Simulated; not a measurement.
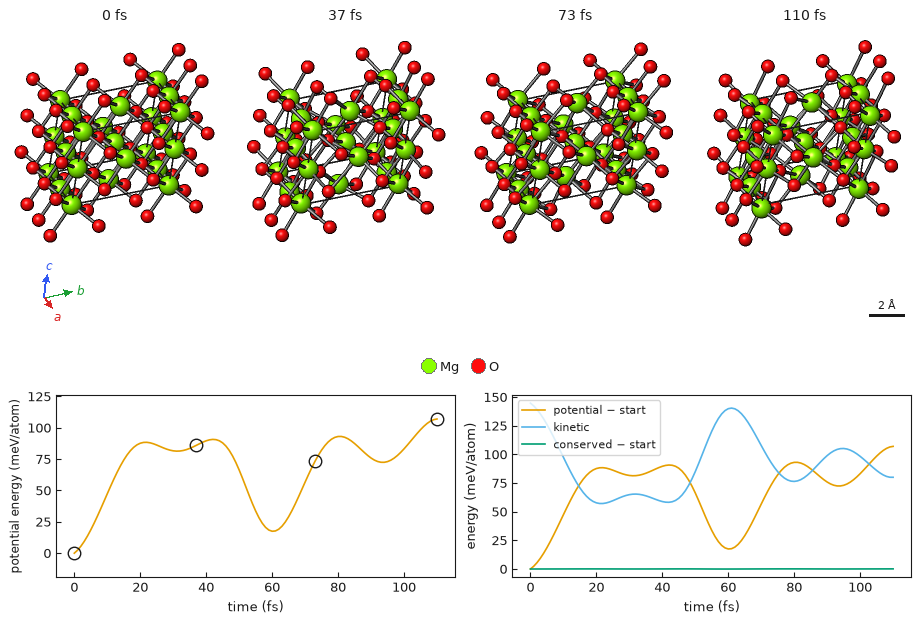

A Born-Oppenheimer molecular dynamics run of MgO with a Mg vacancy (15 atoms in the cell), 110 fs long. Frames and the history of the run. The picture is a ball-and-stick view of the reduced simulation cell, seen slightly off an axis. Bonds to atoms that aren't drawn are left out. Lengths and directions refer to the drawn axes.

The calculation used DFT PBE, scalar-relativistic, plane waves, PAW. Run with plane-wave cutoff 420 eV; k-point mesh 2 × 2 × 2; Fermi-Dirac smearing 0.05 eV; Nosé-Hoover thermostat (NVT); set temperature 1200 K; time step 1 fs; thermostat time 100.0 fs.

Input
```yaml
crystal:
  lattice:
    - [0.0, 4.343, 4.343]
    - [4.343, 0.0, 4.343]
    - [4.343, 4.343, 0.0]
  atoms:
    - { symbol: Mg, position: [0.0, 0.0, 0.0] }
    - { symbol: O, position: [0.25, 0.25, 0.25] }
    - { symbol: Mg, position: [0.0, 0.0, 0.5] }
    - { symbol: O, position: [0.25, 0.25, 0.75] }
    - { symbol: O, position: [0.25, 0.75, 0.25] }
    - { symbol: Mg, position: [0.0, 0.5, 0.5] }
    - { symbol: O, position: [0.25, 0.75, 0.75] }
    - { symbol: Mg, position: [0.5, 0.0, 0.0] }
    - { symbol: O, position: [0.75, 0.25, 0.25] }
    - { symbol: Mg, position: [0.5, 0.0, 0.5] }
    - { symbol: O, position: [0.75, 0.25, 0.75] }
    - { symbol: Mg, position: [0.5, 0.5, 0.0] }
    - { symbol: O, position: [0.75, 0.75, 0.25] }
    - { symbol: Mg, position: [0.5, 0.5, 0.5] }
    - { symbol: O, position: [0.75, 0.75, 0.75] }
basis:
  ecutwfc: 420.0
kpoints:
  mp_grid: { grid: [2, 2, 2] }
hamiltonian:
  xc: pbe
scf:
  occupations: { method: fermi_dirac, width: 0.05 }
  lower_state_search: "off"
md:
  timestep: 1
  n_steps: 110
  ensemble: nvt_nose_hoover
  temperature: 1200.0
  initial_velocities: maxwell_boltzmann
  seed: 100860
  nose_hoover: { tau: 100.0, chain_length: 3 }
```

Launched with:
```bash
dft run input.yaml --threads 1 --pin off --max-ram 3072MiB --backend cpu --events-out ev --progress --plain --runs-dir out
```

### Describe the run.

In the second half of the run the atoms are, in the root-mean-square, this far from where they began (common drift taken out): Mg 0.18 Å, O 0.17 Å. The run lasts only 110 fs, too short to tell vibration from diffusion. The mean temperature in the second half is 841 K (standard deviation 166 K). The potential energy still changes at the end, so equilibrium isn't shown. The potential energy in the second half lies on average 69.5 meV per atom above the first frame.

Limits of the set-up: the k-point mesh may be coarse for a cell with partly filled bands; the periodic images lie only 6.1 Å apart, so the values are limited by the cell's size.

Time and hardware: the PBE dynamics run behind this (15 atoms in its input) took 6.1 min of wall time on one thread of Arm Neoverse V2. The host was shared with other jobs. The program was a development build.
